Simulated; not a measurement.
# AgRhO2: what the fields show

Input

```
crystal:
  lattice:
    - [1.6156340493, 0.9327867533, 6.546423945]
    - [-1.6156340493, 0.9327867533, 6.546423945]
    - [0.0, -1.8655735066, 6.546423945]
  atoms:
    - { symbol: Ag, position: [0.0, 0.0, 0.0] }
    - { symbol: Rh, position: [0.5, 0.5, 0.5] }
    - { symbol: O, position: [0.8840419644, 0.8840419644, 0.8840419644] }
    - { symbol: O, position: [0.1159580356, 0.1159580356, 0.1159580356] }
kpoints:
  mp_grid: { grid: [6, 6, 6] }
  band_path:
    path:
      - [0.0, 0.0, 0.0]
      - [0.5, 0.5, 0.5]
      - [0.8197981162, 0.1802018838, 0.5]
      - [0.5, -0.1802018838, 0.1802018838]
      - [0.5, 0.0, 0.0]
      - [0.3401009419, -0.3401009419, 0.0]
      - [0.6598990581, 0.0, 0.3401009419]
      - [0.5, 0.0, 0.5]
      - [0.1, 0.4, 0.4]
      - [0.458333, -0.489583, -0.479167]
      - [-0.401042, -0.401042, -0.085938]
    npoints: 1
hamiltonian:
  xc: hse06
scf:
  occupations: { method: fermi_dirac, width: 0.02 }
  n_extra_bands: 5
output:
  forces: true
  stress: true
  eigenvalues: true
  write_density: true
  write_potential: true
  elf: true
  volumetric_format: npy
```

Launched as:

```sh
dft run input.yaml --threads 4 --pin off --max-ram 4608MiB --backend cpu --events-out ev --progress --plain --runs-dir out
```

Below, planes, directions and counts refer to the conventional cell (a = 3.23 Å, b = 3.23 Å, c = 19.64 Å, α = 90.00°, β = 90.00°, γ = 120.00°).

Space group R-3m; a cell that goes back to a database of computed crystals (as listed there, or changed since), not necessarily the ambient phase; started from the database structure prototype, which need not be the ambient phase; changed on purpose from its base cell (hydrostatic strain +5.1%); computed pressure about −18 GPa in this cell; computed without spin polarisation.

Method: DFT, HSE06, plane waves, PAW.

Core electrons are frozen (PAW), and the valence fields are smoothed inside the atomic spheres.

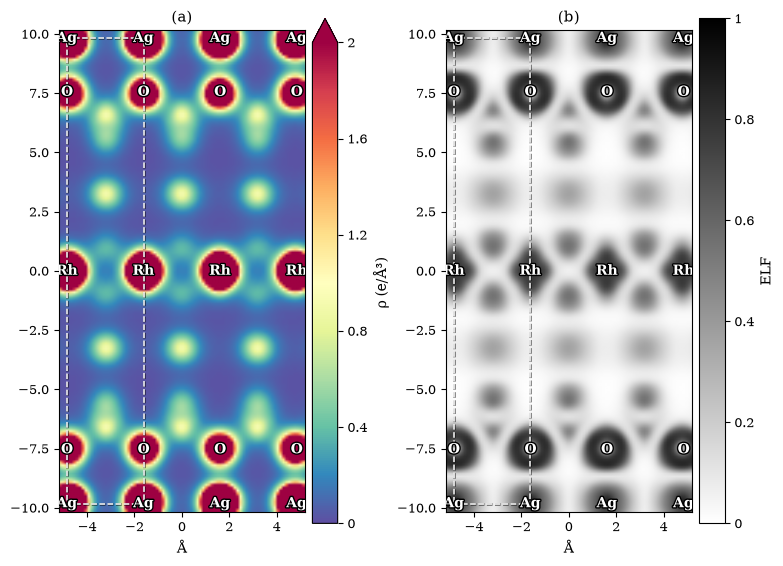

Figure 1. (a) valence charge density (pseudo); (b) electron localisation function on the (100) plane of the conventional cell.

Interpret the plot.

Answer. The section cuts through Ag, Rh and O sites.
Atoms just off the plane (Ag, 0.9 Å away, Rh, 0.9 Å away and O, 0.9 Å away) can leave unmarked features too.
Ag–O (2.28 Å): ρ is about 0.43 e/Å³ halfway; the ELF peaks at about 0.85 in the valence shell of O, 0.7 Å from its nucleus, and drops to about 0.10 between the two atoms; no shared electron pair shows on this line.
Between the atoms the lowest density in this plane is 0.02 e/Å³.
The features right at Ag and Rh lie inside the PAW spheres, where the map follows smoothed inner orbitals and isn't to be read closely.

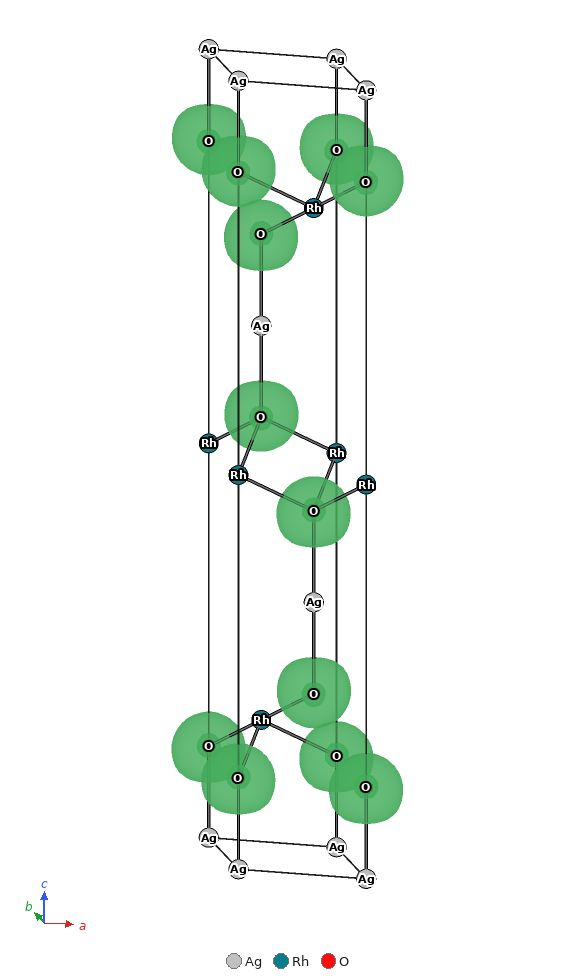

Figure 2. Isosurface of the electron localisation function at 0.6 (green), seen slightly off an axis. Core shells and regions of very low density are left out. Sticks mark near contacts.

Where are the electrons localised?

Answer. The ELF exceeds this value in six regions wrapped around O (the valence shell of each), counted in one cell of 12 atoms. Regions shared between cells count once. Along the contacts the grid gives the following. Rh–O (2.11 Å): the ELF peaks at about 0.85 in the valence shell of O, 0.7 Å from its nucleus, and is about 0.15 at the midpoint.

Metal or insulator at this level of theory?

Answer. It is gapped, with a Kohn–Sham gap of 1.7 eV at the computed k-points (the band edges may lie off the mesh, which would make the gap smaller).

The HSE06 single point behind this (4 atoms in its input) took 1.9 min of wall time on 4 threads of Arm Neoverse V1, with a peak memory of 2.8 GiB. The host was shared, and the program was a development build.
